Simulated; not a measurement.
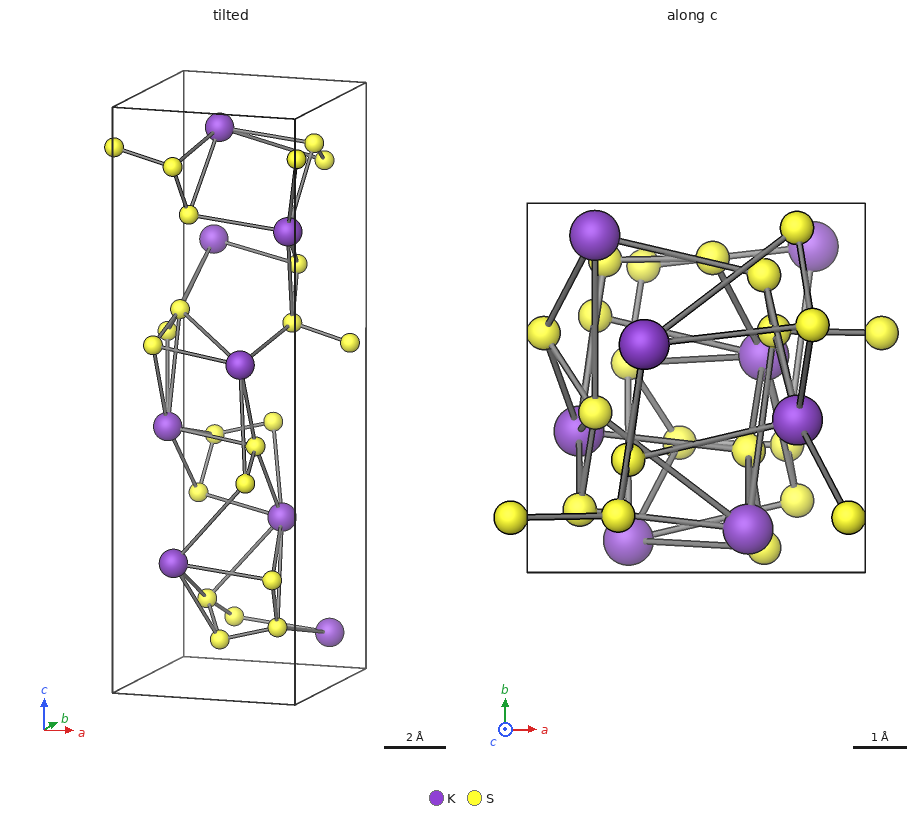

The crystal in a ball-and-stick representation, seen slightly off an axis and along the c axis. The conventional unit cell is outlined; an atom on or near a face, edge or corner is repeated at each equivalent position. Cell: a = 6.390 Å, b = 6.984 Å, c = 19.659 Å, α = 90.00°, β = 90.00°, γ = 90.00°.

Characterise what is shown.

- The formula is K$_{2}$S$_{5}$.
- It is primitive orthorhombic, space group P2_12_12_1 (No. 19).
- One cell contains 8 K, 20 S, 28 atoms in all.
- Coordination numbers (contacts within bonding distance): K 8 to 9 (mean 8.5) and S 4 to 6 (mean 5.0).

The cell started as a structure listed in the Materials Project. The structure drawn was relaxed with the program, DFT PBE, scalar-relativistic, plane waves, PAW.

Time and hardware: the PBE cell relaxation behind this (28 atoms in its input) needed 38 min of wall time on 4 threads of Arm Neoverse V1, with a peak memory of 2.9 GiB. The host was shared, so the time is rough. The program was a development build.
